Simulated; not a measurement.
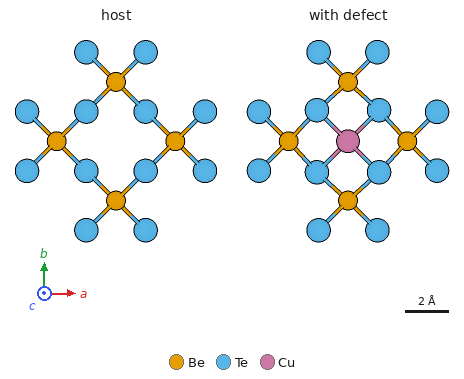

Left: perfect BeTe. Right: the same region with one point defect, after relaxing the atoms in a supercell of 32 sites. The picture is a ball-and-stick view of the atoms within 6.0 Å of one point, in a slice 5.0 Å thick across the line of sight, seen along the c axis.

Computed with DFT PBEsol, scalar-relativistic, plane waves, PAW. Settings: plane-wave cutoff 420 eV; k-point mesh 2 × 2 × 2; occupations gaussian; smearing width 0.01 eV; mesh shifted by (0.5, 0.5, 0.5); collinear spin. The cell is small and the k-mesh coarse, so the numbers are rough. A uniform background neutralises the charged cell. The axes drawn are those of the host's conventional cell.

Which defect is it?

Answer. An extra copper atom is put between the host's atoms (an interstitial).

The charge state of the cell is +1.

How does the lattice respond?

Answer. The Cu atom starts with 4 Te at 2.43 Å, 6 Be at 2.80 Å around its place and ends with 4 Te at 2.54 Å, 6 Be at 2.80 Å. Of the host's atoms, a beryllium atom moves furthest from its site, by 0.15 Å. The cell ends without a net magnetic moment.

Wall-clock times, where recorded: PBEsol single point (32 atoms), 16 s on 4 threads of Arm Neoverse V1; PBEsol relaxation (33 atoms), 1.9 min on 4 threads (processor not recorded). Each time covers all that its run computed. Some machines were shared, so the times are rough. The program was a development build.
